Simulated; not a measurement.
**Run report: AlAs, geometry relaxation (part 4 of 4)**

AlAs (slab, 20 atoms in the cell); DFT PBEsol, scalar-relativistic, plane waves, PAW, no spin polarisation; cutoff 420 eV, 7×3×1 k-mesh, Gaussian smearing of 0.05 eV. The structure derives from an entry of the Crystallography Open Database. It belongs to a series of runs on one base structure; here: (2 1 1) slab, atoms relaxed.

Geometry of the input (Å; fractional positions):
```
4.0125  0.0000  0.0000
0.0000  9.8287  0.0000
0.0000  0.0000  25.4249
Al 0.5000  0.6667  0.2950
As 0.5000  0.4167  0.2950
Al 0.0000  0.3333  0.3405
As 0.0000  0.0833  0.3405
Al 0.5000  0.0000  0.3861
As 0.5000  0.7500  0.3861
Al 0.0000  0.6667  0.4317
As 0.0000  0.4167  0.4317
Al 0.5000  0.3333  0.4772
As 0.5000  0.0833  0.4772
Al 0.0000  0.0000  0.5228
As 0.0000  0.7500  0.5228
Al 0.5000  0.6667  0.5683
As 0.5000  0.4167  0.5683
Al 0.0000  0.3333  0.6139
As 0.0000  0.0833  0.6139
Al 0.5000  0.0000  0.6595
As 0.5000  0.7500  0.6595
Al 0.0000  0.6667  0.7050
As 0.0000  0.4167  0.7050
```

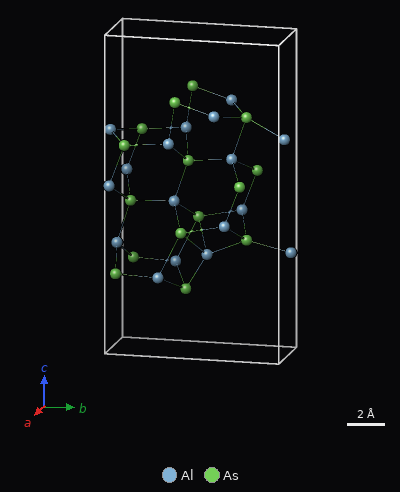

Fig. 1: The geometry at step 15 of the log (ball-and-stick view of the cell of the calculation, with the vacuum cut short, seen slightly off an axis).

## Trajectory as extended XYZ, continued
```
20
Lattice="4.0125 0.0000 0.0000 0.0000 9.8287 0.0000 0.0000 0.0000 25.4249" Properties=species:S:1:pos:R:3:forces:R:3 step=11 energy=-53378.53513
Al    2.0063    5.4652    8.9987    0.0000  -0.1160   0.0053
As    2.0063    4.0606    7.1527    0.0000   0.0767   0.1170
Al    0.0000    3.1261    8.3512    0.0000  -0.0343  -0.1657
As    0.0000    0.7208    8.3156    0.0000  -0.0285   0.0100
Al    2.0063    0.2997    9.5902    0.0000  -0.0450  -0.0193
As    2.0063    7.6024   10.0863    0.0000  -0.0355   0.0011
Al    0.0000    6.7315   11.2304    0.0000   0.0564  -0.0268
As    0.0000    4.2648   10.7775    0.0000   0.0167   0.0653
Al    2.0063    3.4205   12.0703    0.0000  -0.0177   0.0201
As    2.0063    0.9536   12.0112    0.0000   0.0113  -0.0067
Al    0.0000    0.1882   13.2171    0.0000   0.0349  -0.0243
As    0.0000    7.5534   13.5208    0.0000   0.0212   0.0544
Al    2.0063    6.6351   14.5889    0.0000   0.0002   0.0160
As    2.0063    4.1806   14.4189    0.0000   0.0184  -0.0170
Al    0.0000    3.5396   15.7603    0.0000   0.0112  -0.0279
As    0.0000    1.0383   15.5584    0.0000   0.0283   0.0337
Al    2.0063   -0.1948   16.0264    0.0000  -0.0224  -0.0451
As    2.0063    7.4275   17.0038    0.0000   0.0042  -0.0052
Al    0.0000    6.0873   17.4436    0.0000   0.0080   0.0189
As    0.0000    3.8909   18.1267    0.0000   0.0122  -0.0048
20
Lattice="4.0125 0.0000 0.0000 0.0000 9.8287 0.0000 0.0000 0.0000 25.4249" Properties=species:S:1:pos:R:3:forces:R:3 step=12 energy=-53378.56984
Al    2.0063    5.3348    9.1452    0.0000  -0.0426  -0.0985
As    2.0063    4.1058    7.1581    0.0000   0.0173   0.1483
Al    0.0000    3.0659    8.2396    0.0000  -0.0154  -0.0987
As    0.0000    0.6631    8.3009    0.0000   0.0224  -0.0324
Al    2.0063    0.2431    9.5664    0.0000  -0.0274  -0.0156
As    2.0063    7.5652   10.0887    0.0000  -0.0496   0.0177
Al    0.0000    6.7772   11.2699    0.0000  -0.0411   0.0169
As    0.0000    4.2852   10.7803    0.0000   0.0524   0.0807
Al    2.0063    3.4116   12.0833    0.0000   0.0232  -0.0502
As    2.0063    0.9552   11.9775    0.0000  -0.0004   0.0426
Al    0.0000    0.2359   13.2158    0.0000  -0.0064   0.0079
As    0.0000    7.6006   13.5684    0.0000   0.0160  -0.0553
Al    2.0063    6.6600   14.6108    0.0000   0.0147  -0.0013
As    2.0063    4.2105   14.4101    0.0000  -0.0258  -0.0134
Al    0.0000    3.5613   15.7414    0.0000  -0.0034   0.0313
As    0.0000    1.0633   15.5662    0.0000   0.0199  -0.0122
Al    2.0063   -0.2096   15.9444    0.0000   0.0012  -0.0120
As    2.0063    7.4488   17.0171    0.0000   0.0059   0.0302
Al    0.0000    6.1084   17.4545    0.0000   0.0398  -0.0083
As    0.0000    3.9051   18.1104    0.0000  -0.0004   0.0216
20
Lattice="4.0125 0.0000 0.0000 0.0000 9.8287 0.0000 0.0000 0.0000 25.4249" Properties=species:S:1:pos:R:3:forces:R:3 step=13 energy=-53378.57420
Al    2.0063    5.2748    9.1691    0.0000   0.0501   0.0063
As    2.0063    4.0814    7.1711    0.0000  -0.0366  -0.0355
Al    0.0000    3.0057    8.1888    0.0000  -0.0155  -0.0411
As    0.0000    0.6098    8.2785    0.0000   0.0001   0.0051
Al    2.0063    0.1872    9.5515    0.0000  -0.0056   0.0674
As    2.0063    7.5137   10.1056    0.0000   0.0455  -0.0014
Al    0.0000    6.7533   11.2991    0.0000   0.0674  -0.0334
As    0.0000    4.2950   10.7851    0.0000  -0.0767   0.0873
Al    2.0063    3.4181   12.0723    0.0000  -0.0645   0.0286
As    2.0063    0.9572   11.9710    0.0000  -0.0191  -0.0879
Al    0.0000    0.2472   13.2127    0.0000   0.0449  -0.0512
As    0.0000    7.6193   13.5765    0.0000  -0.0217   0.0312
Al    2.0063    6.6709   14.6220    0.0000  -0.0119   0.0029
As    2.0063    4.2112   14.4104    0.0000   0.0852   0.0310
Al    0.0000    3.5967   15.7664    0.0000  -0.0228  -0.0414
As    0.0000    1.0998   15.5468    0.0000   0.0118   0.0499
Al    2.0063   -0.1787   15.9031    0.0000  -0.0211   0.0307
As    2.0063    7.5017   17.0248    0.0000  -0.0277  -0.0095
Al    0.0000    6.1642   17.4598    0.0000   0.0323  -0.0172
As    0.0000    3.9627   18.1345    0.0000  -0.0144  -0.0223
20
Lattice="4.0125 0.0000 0.0000 0.0000 9.8287 0.0000 0.0000 0.0000 25.4249" Properties=species:S:1:pos:R:3:forces:R:3 step=14 energy=-53378.57418 accepted=F
Al    2.0063    5.2605    9.1807    0.0000  -0.0152   0.0521
As    2.0063    4.0670    7.1793    0.0000  -0.0098  -0.0474
Al    0.0000    2.9807    8.1735    0.0000   0.0216   0.0144
As    0.0000    0.5880    8.2575    0.0000  -0.0216   0.0314
Al    2.0063    0.1698    9.5347    0.0000  -0.0075  -0.0112
As    2.0063    7.5067   10.1054    0.0000   0.0073  -0.0254
Al    0.0000    6.7510   11.2984    0.0000   0.0150   0.0114
As    0.0000    4.2840   10.8255    0.0000   0.0033  -0.0637
Al    2.0063    3.3922   12.0953    0.0000   0.0381   0.0162
As    2.0063    0.9365   11.9454    0.0000   0.0798   0.0422
Al    0.0000    0.2708   13.2084    0.0000  -0.0593  -0.0186
As    0.0000    7.6412   13.5654    0.0000  -0.0179   0.0857
Al    2.0063    6.7084   14.6247    0.0000  -0.0044  -0.0335
As    2.0063    4.2519   14.4150    0.0000  -0.0858  -0.0160
Al    0.0000    3.5994   15.7522    0.0000   0.0403  -0.0034
As    0.0000    1.1027   15.5546    0.0000   0.0524  -0.0195
Al    2.0063   -0.1695   15.9268    0.0000  -0.0221  -0.0063
As    2.0063    7.5089   17.0391    0.0000   0.0354  -0.0338
Al    0.0000    6.1731   17.4483    0.0000  -0.0700   0.0207
As    0.0000    3.9682   18.1188    0.0000   0.0204   0.0049
20
Lattice="4.0125 0.0000 0.0000 0.0000 9.8287 0.0000 0.0000 0.0000 25.4249" Properties=species:S:1:pos:R:3:forces:R:3 step=15 energy=-53378.57420
Al    2.0063    5.2748    9.1691    0.0000   0.0502   0.0057
As    2.0063    4.0814    7.1711    0.0000  -0.0360  -0.0353
Al    0.0000    3.0057    8.1888    0.0000  -0.0152  -0.0410
As    0.0000    0.6098    8.2785    0.0000  -0.0004   0.0055
Al    2.0063    0.1872    9.5515    0.0000  -0.0056   0.0674
As    2.0063    7.5137   10.1056    0.0000   0.0458  -0.0015
Al    0.0000    6.7533   11.2991    0.0000   0.0675  -0.0333
As    0.0000    4.2950   10.7851    0.0000  -0.0768   0.0877
Al    2.0063    3.4181   12.0723    0.0000  -0.0645   0.0288
As    2.0063    0.9572   11.9710    0.0000  -0.0192  -0.0881
Al    0.0000    0.2472   13.2127    0.0000   0.0448  -0.0511
As    0.0000    7.6193   13.5765    0.0000  -0.0215   0.0310
Al    2.0063    6.6709   14.6220    0.0000  -0.0120   0.0029
As    2.0063    4.2112   14.4104    0.0000   0.0852   0.0310
Al    0.0000    3.5967   15.7664    0.0000  -0.0229  -0.0411
As    0.0000    1.0998   15.5468    0.0000   0.0118   0.0499
Al    2.0063   -0.1787   15.9031    0.0000  -0.0210   0.0308
As    2.0063    7.5017   17.0248    0.0000  -0.0278  -0.0096
Al    0.0000    6.1642   17.4598    0.0000   0.0319  -0.0171
As    0.0000    3.9627   18.1345    0.0000  -0.0141  -0.0226
20
Lattice="4.0125 0.0000 0.0000 0.0000 9.8287 0.0000 0.0000 0.0000 25.4249" Properties=species:S:1:pos:R:3:forces:R:3 step=16 energy=-53378.57419 accepted=F
Al    2.0063    5.2610    9.1805    0.0000  -0.0152   0.0531
As    2.0063    4.0674    7.1792    0.0000  -0.0110  -0.0480
Al    0.0000    2.9811    8.1736    0.0000   0.0214   0.0145
As    0.0000    0.5883    8.2577    0.0000  -0.0205   0.0306
Al    2.0063    0.1701    9.5348    0.0000  -0.0073  -0.0110
As    2.0063    7.5070   10.1054    0.0000   0.0067  -0.0253
Al    0.0000    6.7510   11.2983    0.0000   0.0149   0.0115
As    0.0000    4.2840   10.8255    0.0000   0.0036  -0.0643
Al    2.0063    3.3922   12.0953    0.0000   0.0380   0.0162
As    2.0063    0.9365   11.9455    0.0000   0.0800   0.0421
Al    0.0000    0.2707   13.2084    0.0000  -0.0591  -0.0185
As    0.0000    7.6410   13.5652    0.0000  -0.0182   0.0859
Al    2.0063    6.7082   14.6246    0.0000  -0.0043  -0.0333
As    2.0063    4.2517   14.4151    0.0000  -0.0854  -0.0160
Al    0.0000    3.5992   15.7523    0.0000   0.0402  -0.0037
As    0.0000    1.1025   15.5547    0.0000   0.0524  -0.0193
Al    2.0063   -0.1696   15.9270    0.0000  -0.0222  -0.0063
As    2.0063    7.5086   17.0389    0.0000   0.0355  -0.0338
Al    0.0000    6.1727   17.4483    0.0000  -0.0694   0.0205
As    0.0000    3.9679   18.1189    0.0000   0.0200   0.0053
20
Lattice="4.0125 0.0000 0.0000 0.0000 9.8287 0.0000 0.0000 0.0000 25.4249" Properties=species:S:1:pos:R:3:forces:R:3 step=17 energy=-53378.57801
Al    2.0063    5.2757    9.1716    0.0000  -0.0164  -0.0075
As    2.0063    4.0727    7.1716    0.0000   0.0165  -0.0045
Al    0.0000    2.9974    8.1814    0.0000  -0.0073   0.0019
As    0.0000    0.6039    8.2841    0.0000  -0.0091   0.0051
Al    2.0063    0.1854    9.5585    0.0000   0.0116  -0.0052
As    2.0063    7.5178   10.1032    0.0000   0.0137  -0.0108
Al    0.0000    6.7613   11.2950    0.0000   0.0008   0.0112
As    0.0000    4.2924   10.8011    0.0000  -0.0042   0.0090
Al    2.0063    3.4143   12.0818    0.0000  -0.0160   0.0187
As    2.0063    0.9558   11.9662    0.0000   0.0090  -0.0181
Al    0.0000    0.2580   13.2111    0.0000  -0.0076   0.0057
As    0.0000    7.6264   13.5748    0.0000   0.0070   0.0042
Al    2.0063    6.6852   14.6204    0.0000  -0.0185  -0.0001
As    2.0063    4.2277   14.4129    0.0000   0.0033  -0.0068
Al    0.0000    3.5857   15.7525    0.0000   0.0358   0.0146
As    0.0000    1.0940   15.5568    0.0000  -0.0177  -0.0009
Al    2.0063   -0.1865   15.9172    0.0000   0.0584  -0.0232
As    2.0063    7.4999   17.0294    0.0000  -0.0288   0.0025
Al    0.0000    6.1622   17.4389    0.0000  -0.0316   0.0248
As    0.0000    3.9620   18.1203    0.0000   0.0012  -0.0204
20
Lattice="4.0125 0.0000 0.0000 0.0000 9.8287 0.0000 0.0000 0.0000 25.4249" Properties=species:S:1:pos:R:3:forces:R:3 step=18 energy=-53378.57883
Al    2.0063    5.2668    9.1785    0.0000   0.0030  -0.0076
As    2.0063    4.0770    7.1696    0.0000   0.0030   0.0123
Al    0.0000    2.9938    8.1738    0.0000  -0.0011  -0.0058
As    0.0000    0.6001    8.2785    0.0000   0.0012  -0.0016
Al    2.0063    0.1839    9.5521    0.0000  -0.0012   0.0016
As    2.0063    7.5163   10.1007    0.0000  -0.0090  -0.0006
Al    0.0000    6.7632   11.2978    0.0000   0.0016  -0.0037
As    0.0000    4.2915   10.8071    0.0000   0.0065   0.0059
Al    2.0063    3.4084   12.0870    0.0000  -0.0024  -0.0030
As    2.0063    0.9528   11.9602    0.0000   0.0010   0.0014
Al    0.0000    0.2586   13.2099    0.0000  -0.0060  -0.0022
As    0.0000    7.6280   13.5776    0.0000   0.0052   0.0004
Al    2.0063    6.6839   14.6210    0.0000   0.0027   0.0064
As    2.0063    4.2286   14.4136    0.0000   0.0021   0.0011
Al    0.0000    3.5951   15.7556    0.0000   0.0037   0.0028
As    0.0000    1.1012   15.5538    0.0000  -0.0044  -0.0038
Al    2.0063   -0.1788   15.9121    0.0000  -0.0048   0.0074
As    2.0063    7.5003   17.0284    0.0000  -0.0083  -0.0134
Al    0.0000    6.1610   17.4486    0.0000   0.0108   0.0074
As    0.0000    3.9599   18.1232    0.0000  -0.0035  -0.0051
20
Lattice="4.0125 0.0000 0.0000 0.0000 9.8287 0.0000 0.0000 0.0000 25.4249" Properties=species:S:1:pos:R:3:forces:R:3 step=19 energy=-53378.57883
Al    2.0063    5.2668    9.1785    0.0000   0.0030  -0.0075
As    2.0063    4.0770    7.1696    0.0000   0.0030   0.0123
Al    0.0000    2.9938    8.1738    0.0000  -0.0011  -0.0058
As    0.0000    0.6001    8.2785    0.0000   0.0012  -0.0016
Al    2.0063    0.1839    9.5521    0.0000  -0.0012   0.0016
As    2.0063    7.5163   10.1007    0.0000  -0.0091  -0.0006
Al    0.0000    6.7632   11.2978    0.0000   0.0016  -0.0037
As    0.0000    4.2915   10.8071    0.0000   0.0065   0.0059
Al    2.0063    3.4084   12.0870    0.0000  -0.0023  -0.0030
As    2.0063    0.9528   11.9602    0.0000   0.0010   0.0014
Al    0.0000    0.2586   13.2099    0.0000  -0.0060  -0.0022
As    0.0000    7.6280   13.5776    0.0000   0.0052   0.0004
Al    2.0063    6.6839   14.6210    0.0000   0.0027   0.0064
As    2.0063    4.2286   14.4136    0.0000   0.0021   0.0011
Al    0.0000    3.5951   15.7556    0.0000   0.0037   0.0028
As    0.0000    1.1012   15.5538    0.0000  -0.0044  -0.0038
Al    2.0063   -0.1788   15.9121    0.0000  -0.0048   0.0073
As    2.0063    7.5003   17.0284    0.0000  -0.0083  -0.0134
Al    0.0000    6.1610   17.4486    0.0000   0.0109   0.0074
As    0.0000    3.9599   18.1232    0.0000  -0.0036  -0.0050
```

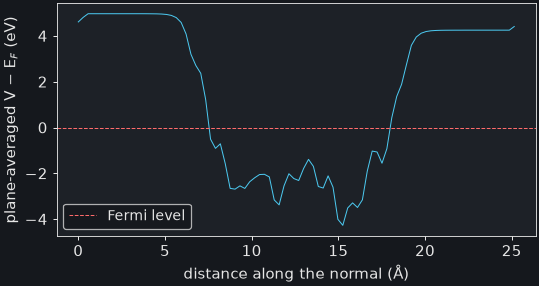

Fig. 2: Plane average of the electrostatic potential energy of an electron across the cell, from the Fermi level. The vacuum level lies 4.25 eV above the Fermi level on the upper side and 4.97 eV on the lower.

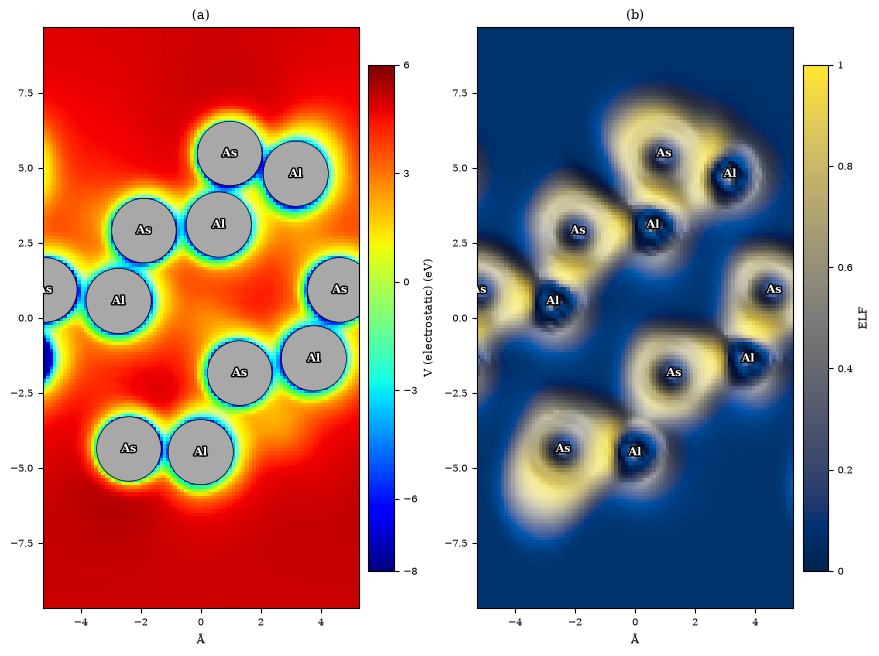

Fig. 3: (a) electrostatic potential (local pseudopotential plus Hartree) felt by an electron; (b) ELF on the (100) plane of the calculation cell, a cut from vacuum to vacuum. Grey discs, where drawn, cover atomic cores. Al–As (2.30 Å): the ELF peaks at about 0.85 between the atoms, which marks localised, shared-pair bonding. Al–As (2.44 Å): the ELF peaks at about 0.90 between the atoms (a shared electron pair). The plotted fields are those of the smooth pseudo-waves, so they aren't physical inside the PAW spheres.

The PBEsol relaxation behind this (20 atoms in its input) took 8.1 min of wall time on 2 threads of AMD EPYC 9R45 (Zen 5), with a peak memory of 2 GiB. The command was `dft run input.yaml --threads 2 --pin off --max-ram 5120MiB --backend cpu --events-out ev --progress --plain --runs-dir out`. The host was shared, so the time is rough. The program was a development build.
